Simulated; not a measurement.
# LiO (P4/mmm): notebook

One crystal, LiO, is run at these levels: PBE, PBEsol, RPBE, revPBE, BLYP, r2SCAN; tasks: band structure.

All numbers are computed with an electronic-structure code; they aren't measurements. Logs are shortened: lines on timing, memory, paths and dates and some standing lists are left out, and cuts for length are marked.

## Step 1: The structure

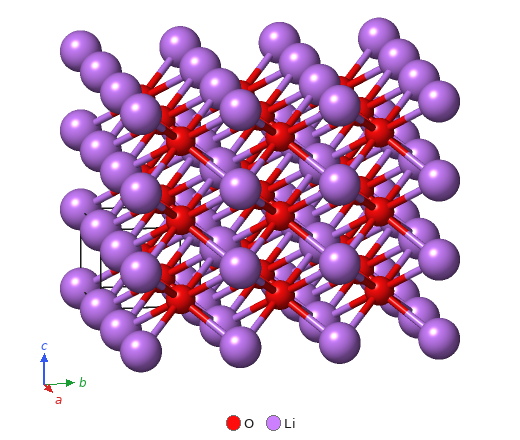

The structure, seen slightly off an axis (oxygen red, lithium purple).

The cell comes from a database or a generator and needn't be the stable form of this composition.

## Step 2: Band structure, PBE

Input file input.yaml:

```yaml
crystal:
  lattice:
    - [2.671606, 0.0, 0.0]
    - [0.0, 2.671606, 0.0]
    - [0.0, 0.0, 2.131882]
  atoms:
    - { symbol: O, position: [0.5, 0.5, 0.5] }
    - { symbol: Li, position: [0.0, 0.0, 0.0] }
hamiltonian:
  xc: pbe
  pseudopotentials: { kind: paw }
kpoints:
  mp_grid: { grid: [10, 10, 12] }
  band_path:
    path:
      - [[0.0, 0.0, 0.0], [0.0, 0.5, 0.0], [0.5, 0.5, 0.0], [0.0, 0.0, 0.0], [0.0, 0.0, 0.5], [0.0, 0.5, 0.5], [0.5, 0.5, 0.5], [0.0, 0.0, 0.5]]
      - [[0.0, 0.5, 0.0], [0.0, 0.5, 0.5]]
      - [[0.5, 0.5, 0.0], [0.5, 0.5, 0.5]]
    npoints: 14
scf:
  occupations: { method: fermi_dirac, width: 0.05 }
  n_extra_bands: 6
output:
  forces: true
  stress: true
  eigenvalues: true
  fatbands: false
```

Potentials or basis: built-in PAW.

Started as:

```console
$ dft run input.yaml --threads 2 --pin off --max-ram 5632MiB --backend cpu --events-out ev --progress --plain --runs-dir out
```

Output:

```text
Warning: RAYON_NUM_THREADS=2 ignored (pool sized by the plan → 2); use --threads N
scf.n_extra_bands = 6 over 5 filled bands (N_el = 9.0): the run solves 11 bands
Engine: dft, x86_64-unknown-linux-gnu
Pseudopotentials: kind: paw
Pseudopotential: O, paw, valence charge 6, recommended cutoff 420 eV (normal), O.paw
Pseudopotential: Li, paw, valence charge 3, recommended cutoff 420 eV (normal), Li.paw
Functional definition: PBE
  parameter kappa = 0.804
  parameter beta = 0.06672455060314922
  exchange = pbe_x(kappa = kappa, mu = beta*pi^2/3)
  correlation = pbe_c(beta = beta)
Crystal: 2 atoms, lattice volume = 15.216 Å³
Basis set: ecut = 420 eV, 315 PW (Γ), exchange–correlation on 36×36×30 points (8 copies of the dense FFT grid, shifted against one another)
Bands: 11, of which v1, the nominal top of the filled ones, is band 5 counted from 1 (4 counted from 0)
Symmetry: 16 space group operations
Space group: P4/mmm (ITA 123), of the structure as read, at distance tolerance 2.5e-5 Å
k-points: 147 of 1200
Non-local potential: O, projectors of the file, l = 0: 2, l = 1: 2, l = 2: 1
Non-local potential: Li, projectors of the file, l = 0: 3, l = 1: 2, l = 2: 1
PAW form: soft (Blöchl's): semilocal exchange-correlation on the pseudo side does not see the compensation charge
PAW one-centre angular grid: O, 110 points (default); XC on 64 Gauss nodes
PAW one-centre angular grid: Li, 110 points (default); XC on 64 Gauss nodes
Initial density: superposition of atomic densities (neutral atoms: chi_scale 0, normalization atom), corrected by the library's trained network
Initial wavefunctions: pseudopotential atomic-orbital guess
Functional: x = pbe(κ = 0.804, μ = 0.2195149727645171), c = pbe(β = 0.06672455060314922)
SCF iter   1: F=—  HF=-771.679758 eV  |F-HF|=—  |Δ(HF+E_count)|=         —  Δρ=1.63e-2  dr2=9.83e-3  ethr=1.77e-3  ⟨swp⟩=5.3  Hψ=9176  notcnv=0  defer=19
preconditioner: auto → none  [metal: Δε(μ)=0.020 eV  Ē_g=23.870 eV  σ=0.050 eV  W_gap=0.10  n_scr=4 (ndim 8)  ℏωp=25.2 eV  f_vac=0.000  D(μ)=1.06/eV (n_scr^D=10)  sad-step TF]
SCF iter   2: F=—  HF=-771.677585 eV  |F-HF|=—  |Δ(HF+E_count)|=   2.17e-3  Δρ=6.48e-3  dr2=1.89e-3  ethr=1.09e-4  ⟨swp⟩=1.0  Hψ=2800  notcnv=0  defer=96
SCF iter   3: F=—  HF=-771.677256 eV  |F-HF|=—  |Δ(HF+E_count)|=   3.28e-4  Δρ=2.09e-3  dr2=4.43e-4  ethr=2.10e-5  ⟨swp⟩=2.5  Hψ=1926  notcnv=0  defer=96
SCF iter   4: F=—  HF=-771.677111 eV  |F-HF|=—  |Δ(HF+E_count)|=   1.45e-4  Δρ=4.64e-4  dr2=1.18e-5  ethr=4.92e-6  ⟨swp⟩=2.2  Hψ=1779  notcnv=0  defer=96
SCF iter   5: F=—  HF=-771.677030 eV  |F-HF|=—  |Δ(HF+E_count)|=   8.09e-5  Δρ=2.61e-4  dr2=8.35e-6  ethr=1.31e-7  ⟨swp⟩=2.0  Hψ=1849  notcnv=0  defer=96
SCF iter   6: F=—  HF=-771.677028 eV  |F-HF|=—  |Δ(HF+E_count)|=   2.32e-6  Δρ=1.04e-4  dr2=1.35e-6  ethr=9.28e-8  ⟨swp⟩=1.1  Hψ=1384  notcnv=0  defer=96
SCF iter   7: F=-771.677027 eV  HF=-771.677027 eV  |F-HF|=2.25e-8  |Δ(HF+E_count)|=   4.18e-7  Δρ=1.47e-5  dr2=2.82e-8  ethr=1.11e-9  ⟨swp⟩=5.1  Hψ=6787  notcnv=0
SCF 1 converged in 7 iterations: F = -771.677027 eV  dr2 = 2.82e-8
NSCF: frozen V_eff on 129 k-points
SCF converged after 7 iterations
Free energy (F): -771.677027 eV
Harris-Foulkes:  -771.677027 eV  (|F-HF|=2.25e-8)
Internal energy: -771.667782 eV  (E = F + TS)
E sigma→0 (E₀):  -771.672405 eV
Entropy (-TS):   -0.009245 eV (-4.623 meV/atom)
Fermi energy:    4.536794 eV
--- Per-component energies (eV) ---
  E_band       = -91.921346
  E_kinetic    = 194.846157
  E_local      = -386.058744  (includes V_loc(G=0)·N_el)
  E_nonlocal   = 15.239180
  E_hartree    = 119.606803
  E_xc         = -84.563746
  E_vxc        = -108.008757  (∫ρ·V_xc dr)
  E_paw        = -178.048204  (= ΣΔE_a)
  E_vpaw       = -47.158139  (= ΣTr[D̂ρ^β])
  E_aug_tail   = 0.002271  (compensation charges beyond the density's cutoff)
  E_ewald      = -452.691499
  E_smearing   = -0.009245  (= −TS)
  E_closure    = -0.000000  (closes the sum)
  Σ components = -771.677027   (vs F -771.677027, Δ=0.00e0)
--- Forces (eV/Å), atoms counted from 1 ---
  atom   1  O      0.00000000     0.00000000     0.00000000
  atom   2  Li    -0.00000000     0.00000000     0.00000000
  max |Σ_I F_I| component: 2.50e-29 eV/Å
--- Stress (GPa, compression-positive) ---
        0.325231       0.000000       0.000000
        0.000000       0.325231       0.000000
        0.000000       0.000000      -4.954221
  P = ⅓ Tr σ = -1.4346 GPa (-14.346 kbar)
--- Band table (eV; the first three rows and the last of 147) ---
  k-point 0: bands = ["-39.2873", "-13.8209", "3.2111", "3.2111", "6.3695", "13.0415", "19.3155", "23.4727", "23.4727", "26.5390", "31.2273"]
  k-point 1: bands = ["-39.2733", "-13.7001", "3.3033", "3.3033", "5.8055", "13.1107", "19.5430", "23.5048", "23.5048", "25.6307", "32.5953"]
  k-point 2: bands = ["-39.2349", "-13.3506", "3.5636", "3.5636", "4.3799", "13.2277", "20.2253", "23.5657", "23.5657", "24.0994", "35.4756"]
  k-point 146: bands = ["-39.0270", "-10.1872", "0.3620", "2.7484", "2.7484", "13.5378", "14.9996", "14.9996", "28.5881", "28.5881", "30.2326"]
```

It took 0.85 s on 2 threads of Intel Xeon 6975P-C (Granite Rapids), shared host; peak memory 0.29 GiB.

What came out:

| Item | Value |
| --- | --- |
| Free energy | -771.6770 eV |
| Pressure | -1.4 GPa |
| Band gap on the k mesh | none (metal or under the smearing width) |

Levels at the corners of the path, in eV from the Fermi level:
```csv
point,band 1,band 2,band 3,band 4,band 5,band 6,band 7,band 8
Γ,-43.82,-18.36,-1.33,-1.33,1.83,8.50,14.78,18.94
X,-43.79,-17.83,-4.63,-0.72,2.05,9.42,14.32,15.87
M,-43.75,-17.03,-4.54,-4.54,2.21,11.37,14.31,14.31
Γ,-43.82,-18.36,-1.33,-1.33,1.83,8.50,14.78,18.94
Z,-43.61,-15.97,-5.39,0.24,0.24,8.59,16.62,18.55
R,-43.59,-15.27,-5.05,-2.94,0.54,12.43,12.79,15.31
A,-43.56,-14.72,-4.17,-1.79,-1.79,9.00,10.46,10.46
Z,-43.61,-15.97,-5.39,0.24,0.24,8.59,16.62,18.55
X,-43.79,-17.83,-4.63,-0.72,2.05,9.42,14.32,15.87
R,-43.59,-15.27,-5.05,-2.94,0.54,12.43,12.79,15.31
M,-43.75,-17.03,-4.54,-4.54,2.21,11.37,14.31,14.31
A,-43.56,-14.72,-4.17,-1.79,-1.79,9.00,10.46,10.46
```

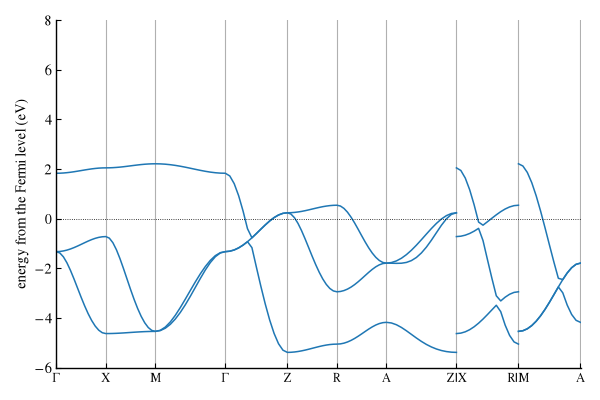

Bands along the path. Deeper bands lie below the picture.

Caveat: the pressure holds a Pulay correction of +0.8 GPa for the finite cutoff; an odd number of electrons without spin polarisation forces a metal; a magnetic or distorted state may lie lower.

## Step 3: Band structure, PBEsol

Changes to input.yaml since step 2:

```diff
@@ -9,3 +9,3 @@
 hamiltonian:
-  xc: pbe
+  xc: pbesol
   pseudopotentials: { kind: paw }
@@ -27 +27,5 @@
   fatbands: false
+  write_density: true
+  write_potential: true
+  elf: true
+  volumetric_format: npy
```

Potentials or basis: built-in PAW.

Started as:

```console
$ dft run input.yaml --threads 2 --pin off --max-ram 5632MiB --backend cpu --events-out ev --progress --plain --runs-dir out
```

Output:

```text
Warning: RAYON_NUM_THREADS=2 ignored (pool sized by the plan → 2); use --threads N
scf.n_extra_bands = 6 over 5 filled bands (N_el = 9.0): the run solves 11 bands
[... 4 set-up lines as earlier in the session ...]
Functional definition: PBEsol
  exchange = pbesol_x
  correlation = pbesol_c
Crystal: 2 atoms, lattice volume = 15.216 Å³
Basis set: ecut = 420 eV, 315 PW (Γ), exchange–correlation on 36×36×30 points (8 copies of the dense FFT grid, shifted against one another)
Bands: 11, of which v1, the nominal top of the filled ones, is band 5 counted from 1 (4 counted from 0)
[... 2 set-up lines as earlier in the session ...]
k-points: 147 of 1200
[... 3 set-up lines as earlier in the session ...]
PAW frozen core: O, regenerated for the run's functional, and the local potential with it (the file was generated under x = pbe(κ = 0.804, μ = 0.2195149727645171), c = pbe(β = 0.06672455060314922))
[... 4 set-up lines as earlier in the session ...]
Functional: x = pbesol(κ = 0.804, μ = 0.12345679012345678), c = pbesol(β = 0.046)
SCF iter   1: F=—  HF=-763.405041 eV  |F-HF|=—  |Δ(HF+E_count)|=         —  Δρ=1.66e-2  dr2=2.12e-2  ethr=1.77e-3  ⟨swp⟩=5.3  Hψ=9099  notcnv=0  defer=14
preconditioner: auto → none  [metal: Δε(μ)=0.032 eV  Ē_g=23.627 eV  σ=0.050 eV  W_gap=0.16  n_scr=4 (ndim 8)  ℏωp=25.2 eV  f_vac=0.000  D(μ)=1.05/eV (n_scr^D=10)  sad-step TF]
SCF iter   2: F=—  HF=-763.397442 eV  |F-HF|=—  |Δ(HF+E_count)|=   7.60e-3  Δρ=6.37e-3  dr2=3.45e-3  ethr=2.36e-4  ⟨swp⟩=2.0  Hψ=3371  notcnv=0  defer=190
SCF iter   3: F=—  HF=-763.396466 eV  |F-HF|=—  |Δ(HF+E_count)|=   9.76e-4  Δρ=1.14e-3  dr2=6.19e-5  ethr=3.84e-5  ⟨swp⟩=2.8  Hψ=2131  notcnv=0  defer=190
SCF iter   4: F=—  HF=-763.396417 eV  |F-HF|=—  |Δ(HF+E_count)|=   4.96e-5  Δρ=2.27e-4  dr2=7.77e-6  ethr=6.87e-7  ⟨swp⟩=2.6  Hψ=1856  notcnv=0  defer=190
SCF iter   5: F=—  HF=-763.396416 eV  |F-HF|=—  |Δ(HF+E_count)|=   1.01e-6  Δρ=1.06e-4  dr2=9.11e-7  ethr=8.64e-8  ⟨swp⟩=2.4  Hψ=1820  notcnv=0  defer=190
SCF iter   6: F=-763.396415 eV  HF=-763.396415 eV  |F-HF|=8.20e-9  |Δ(HF+E_count)|=   3.12e-7  Δρ=1.59e-5  dr2=1.33e-8  ethr=1.11e-9  ⟨swp⟩=7.4  Hψ=8310  notcnv=0
SCF 1 converged in 6 iterations: F = -763.396415 eV  dr2 = 1.33e-8
NSCF: frozen V_eff on 129 k-points
SCF converged after 6 iterations
Free energy (F): -763.396415 eV
Harris-Foulkes:  -763.396415 eV  (|F-HF|=8.20e-9)
Internal energy: -763.387017 eV  (E = F + TS)
E sigma→0 (E₀):  -763.391716 eV
Entropy (-TS):   -0.009398 eV (-4.699 meV/atom)
Fermi energy:    4.428841 eV
--- Per-component energies (eV) ---
  E_band       = -91.368490
  E_kinetic    = 193.920462
  E_local      = -384.427200  (includes V_loc(G=0)·N_el)
  E_nonlocal   = 15.519780
  E_hartree    = 118.319084
  E_xc         = -83.277189
  E_vxc        = -107.003496  (∫ρ·V_xc dr)
  E_paw        = -170.788003  (= ΣΔE_a)
  E_vpaw       = -46.016954  (= ΣTr[D̂ρ^β])
  E_aug_tail   = 0.002260  (compensation charges beyond the density's cutoff)
  E_ewald      = -452.691499
  E_core_change = 0.035288  (= ΣΔE_core)
  E_smearing   = -0.009398  (= −TS)
  E_closure    = 0.000000  (closes the sum)
  Σ components = -763.396415   (vs F -763.396415, Δ=0.00e0)
--- Forces (eV/Å), atoms counted from 1 ---
  atom   1  O      0.00000000    -0.00000000     0.00000000
  atom   2  Li     0.00000000     0.00000000     0.00000000
  max |Σ_I F_I| component: 1.58e-30 eV/Å
--- Stress (GPa, compression-positive) ---
       -3.644869       0.000000       0.000000
        0.000000      -3.644869       0.000000
        0.000000       0.000000      -9.550519
  P = ⅓ Tr σ = -5.6134 GPa (-56.134 kbar)
--- Band table (eV; the first three rows and the last of 147) ---
  k-point 0: bands = ["-38.6813", "-13.8561", "3.1064", "3.1064", "6.2551", "12.8260", "18.9542", "23.2796", "23.2796", "26.2089", "31.1219"]
  k-point 1: bands = ["-38.6666", "-13.7344", "3.1996", "3.1996", "5.6866", "12.8942", "19.1818", "23.3115", "23.3115", "25.3343", "32.4553"]
  k-point 2: bands = ["-38.6261", "-13.3822", "3.4628", "3.4628", "4.2507", "13.0086", "19.8644", "23.3712", "23.3712", "23.8270", "35.3102"]
  k-point 146: bands = ["-38.4058", "-10.1646", "0.2045", "2.6356", "2.6356", "13.2919", "14.6922", "14.6922", "28.2925", "28.2925", "30.0603"]
```

It took 0.76 s on 2 threads of Intel Xeon 6975P-C (Granite Rapids), shared host; peak memory 0.29 GiB.

Results:

```
Free energy            : -763.3964 eV
Pressure               : -5.6 GPa
Band gap on the k mesh : none (metal or under the smearing width)
```

Stress tensor (GPa, compression positive):
```
-3.64  0.00  0.00
 0.00 -3.64  0.00
 0.00  0.00 -9.55
```

Levels at the corners of the path, in eV from the Fermi level:
```
point  band 1  band 2  band 3  band 4  band 5  band 6  band 7  band 8  band 9
    Γ  -43.11  -18.28   -1.32   -1.32    1.83    8.40   14.53   18.85   18.85
    X  -43.07  -17.75   -4.67   -0.71    2.05    9.27   14.22   15.76   24.47
    M  -43.03  -16.94   -4.59   -4.59    2.21   11.25   14.19   14.19   23.89
    Γ  -43.11  -18.28   -1.32   -1.32    1.83    8.40   14.53   18.85   18.85
    Z  -42.89  -15.87   -5.45    0.26    0.26    8.47   16.46   18.45   18.45
    R  -42.86  -15.15   -5.12   -2.97    0.57   12.34   12.60   15.15   18.87
    A  -42.83  -14.59   -4.22   -1.79   -1.79    8.86   10.26   10.26   23.86
    Z  -42.89  -15.87   -5.45    0.26    0.26    8.47   16.46   18.45   18.45
    X  -43.07  -17.75   -4.67   -0.71    2.05    9.27   14.22   15.76   24.47
    R  -42.86  -15.15   -5.12   -2.97    0.57   12.34   12.60   15.15   18.87
    M  -43.03  -16.94   -4.59   -4.59    2.21   11.25   14.19   14.19   23.89
    A  -42.83  -14.59   -4.22   -1.79   -1.79    8.86   10.26   10.26   23.86
```

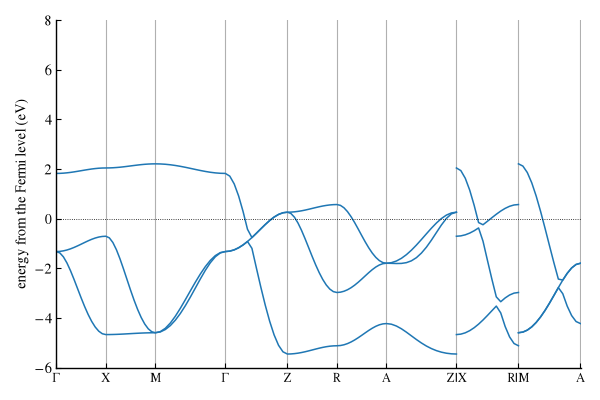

Bands along the path. Deeper bands lie below the picture.

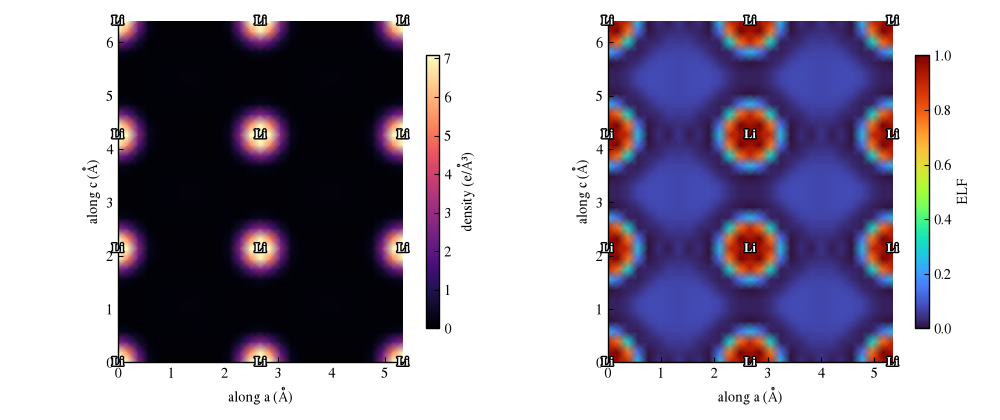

Density (left) and ELF (right) in the ac plane at y = 0.000 (fractional), which holds Li. Only atoms in the plane are labelled; the density scale stops at 7.08 e/Å³. Both are smooth pseudo-fields of the valence electrons: close to the nuclei they are not physical.

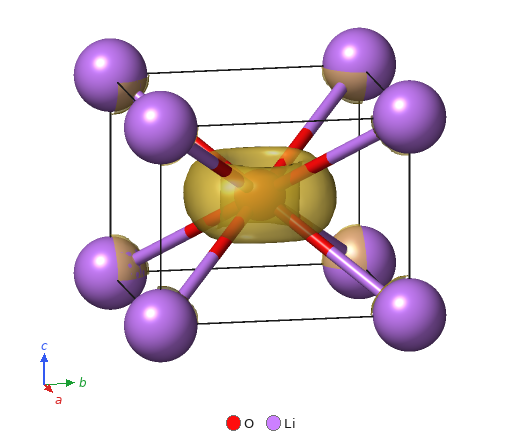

Surface of ELF = 0.81, just under the lower of the main maxima, in one cell; it is cut at the cell's faces.

ELF peaks at 0.87 in the shell around O, 0.5 Å from O.

Caveat: the pressure holds a Pulay correction of +0.9 GPa for the finite cutoff; an odd number of electrons without spin polarisation forces a metal; a magnetic or distorted state may lie lower; the PAW data sets come from PBE, with cores solved anew for the run's functional, which leaves a small shift of forces and pressure.

## Step 4: Band structure, RPBE

Changes to input.yaml since step 3:

```diff
@@ -9,3 +9,3 @@
 hamiltonian:
-  xc: pbesol
+  xc: rpbe
   pseudopotentials: { kind: paw }
@@ -26,6 +26,2 @@
   eigenvalues: true
-  fatbands: false
-  write_density: true
-  write_potential: true
-  elf: true
-  volumetric_format: npy
+  fatbands: true
```

Started as:

```console
$ dft run input.yaml --threads 2 --pin off --max-ram 5632MiB --backend cpu --events-out ev --progress --plain --runs-dir out
```

Wall time 0.9 s (2 threads of Intel Xeon 6975P-C (Granite Rapids), shared host); peak memory 0.29 GiB.

Results (log left out):

```yaml
Free_energy: -774.1077 eV
Pressure: 3.0 GPa
Band_gap_on_the_k_mesh: none (metal or under the smearing width)
```

Stress tensor (GPa, compression positive):
```
 4.91  0.00  0.00
 0.00  4.91  0.00
 0.00  0.00 -0.77
```

Levels at the corners of the path, in eV from the Fermi level:
```csv
point,band 2,band 3,band 4,band 5,band 6,band 7
Γ,-18.46,-1.33,-1.33,1.85,8.64,14.92
X,-17.93,-4.61,-0.73,2.07,9.60,14.49
M,-17.15,-4.51,-4.51,2.23,11.54,14.50
Γ,-18.46,-1.33,-1.33,1.85,8.64,14.92
Z,-16.09,-5.37,0.23,0.23,8.79,16.82
R,-15.40,-5.03,-2.92,0.53,12.66,12.95
A,-14.86,-4.17,-1.79,-1.79,9.24,10.67
Z,-16.09,-5.37,0.23,0.23,8.79,16.82
X,-17.93,-4.61,-0.73,2.07,9.60,14.49
R,-15.40,-5.03,-2.92,0.53,12.66,12.95
M,-17.15,-4.51,-4.51,2.23,11.54,14.50
A,-14.86,-4.17,-1.79,-1.79,9.24,10.67
```

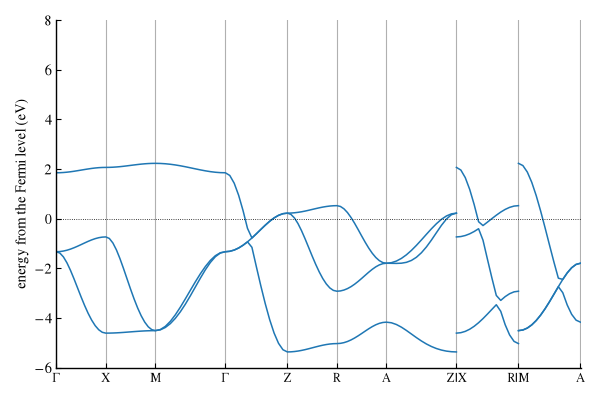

Bands along the path. Deeper bands lie below the picture.

Caveat: the pressure holds a Pulay correction of +0.7 GPa for the finite cutoff; an odd number of electrons without spin polarisation forces a metal; a magnetic or distorted state may lie lower; the PAW data sets come from PBE, with cores solved anew for the run's functional, which leaves a small shift of forces and pressure.

[end of part 1 of 2]
